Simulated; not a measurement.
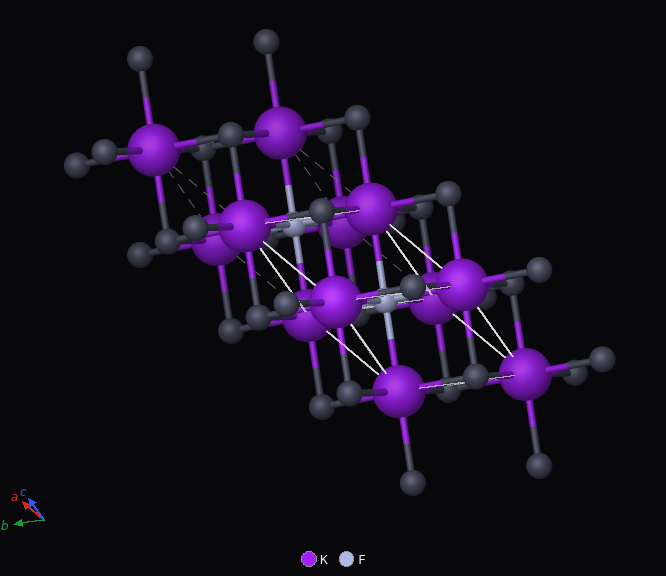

A ball-and-stick rendering, viewed from a general direction. The drawing covers 2×1×1 cells, and the solid lines enclose one simulation cell. Bonds that leave the box are completed with the atoms at their other ends, in fainter colours.

Input
```yaml
crystal:
  lattice:
    - [0.0, 2.6066625, 2.6066625]
    - [2.6066625, 0.0, 2.6066625]
    - [2.6066625, 2.6066625, 0.0]
  atoms:
    - { symbol: K, position: [0.0, 0.0, 0.0] }
    - { symbol: F, position: [0.5, 0.5, 0.5] }
basis:
  ecutwfc: 500
kpoints:
  mp_grid: { grid: [8, 8, 8] }
hamiltonian:
  xc: r2scan
scf:
  occupations: { method: gaussian, width: 0.05 }
output:
  forces: true
  stress: true
  eigenvalues: true
  write_density: true
  write_potential: true
  elf: true
  volumetric_format: npy
```
Run as:
```sh
dft run input.yaml --threads 1 --pin off --max-ram 2560MiB --backend cpu --events-out ev --progress --plain --runs-dir out
```

Electronic-structure method: DFT r2SCAN, scalar-relativistic, plane waves, PAW. Parameters: a 500 eV plane-wave basis, k-points on an 8×8×8 grid, Gaussian smearing of 0.05 eV, no spin polarisation.

Question: Is the electronic structure metallic or gapped?

Answer: An insulator at this level, with a gap of 7.24 eV on the k-mesh (the true edges may lie between mesh points, so the gap can be somewhat smaller).

Question: How far is the cell from zero pressure?

Answer: The computed pressure is 2.4 GPa (compressed: it would expand).

Origin of the cell: a structure as deposited in the Crystallography Open Database. The cell was then strained or its atoms displaced on purpose. The program was used for an electronic-structure calculation on it.

Timing: the r2SCAN single point behind this (2 atoms in its input) took 2.8 s of wall time on one thread of Arm Neoverse V1, with a peak memory of 0.34 GiB. The host was shared, so the time is rough. The program was a development build.
